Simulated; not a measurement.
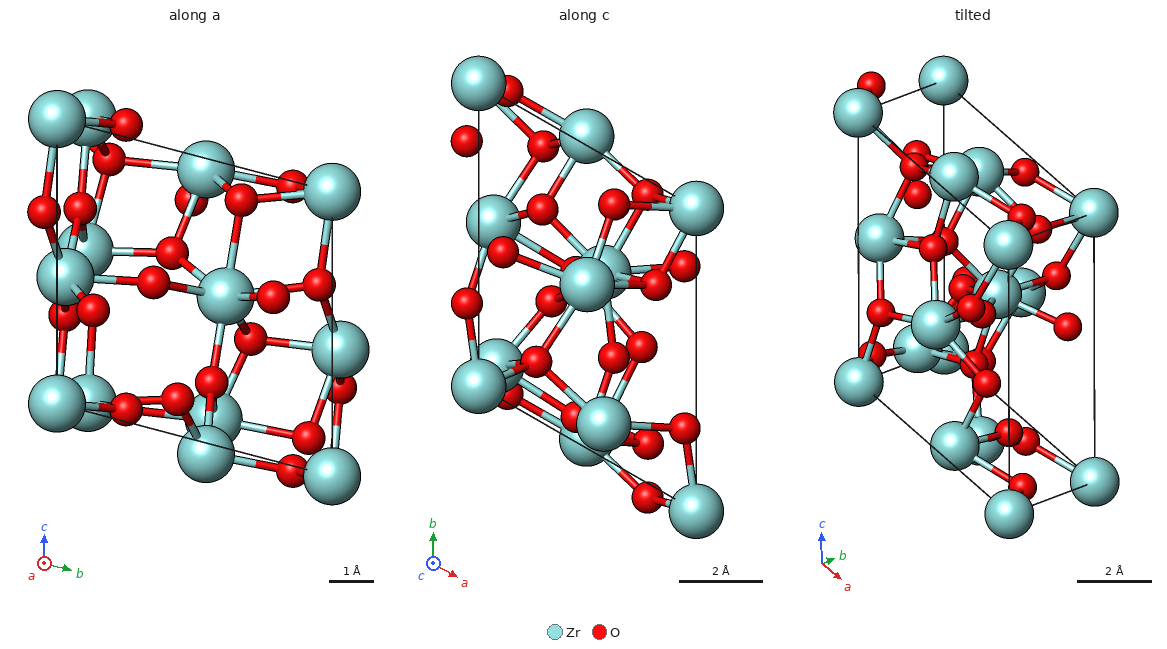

We look at a ball-and-stick model of the crystal along the a axis, along the c axis and slightly off an axis. The parallelepiped is the simulation cell.

Cell parameters: a = 6.82 Å, b = 7.38 Å, c = 7.38 Å, α = 90.58°, β = 116.25°, γ = 116.25°.

Treated as bonds: O–Zr up to 2.63 Å (cut-off distances).

The composition is Zr₇O₁₆.

> What are the neighbours of Zr?

Each Zr has seven O at about 2.1 to 2.4 Å. Some metal-metal contacts may not be counted.

> Describe the connectivity.

The bonds build a three-dimensional framework.

The cell started as a structure listed in the Materials Project, repeated into a supercell with a point defect put in. The atoms were relaxed in a fixed cell with the program, DFT PBE, scalar-relativistic, plane waves, PAW.

Run time: the PBE relaxation behind this (23 atoms in its input) took 2.2 min on 8 threads of Arm Neoverse V1, with a peak memory of 1.4 GiB. The host was shared with other jobs. The program was a development build.
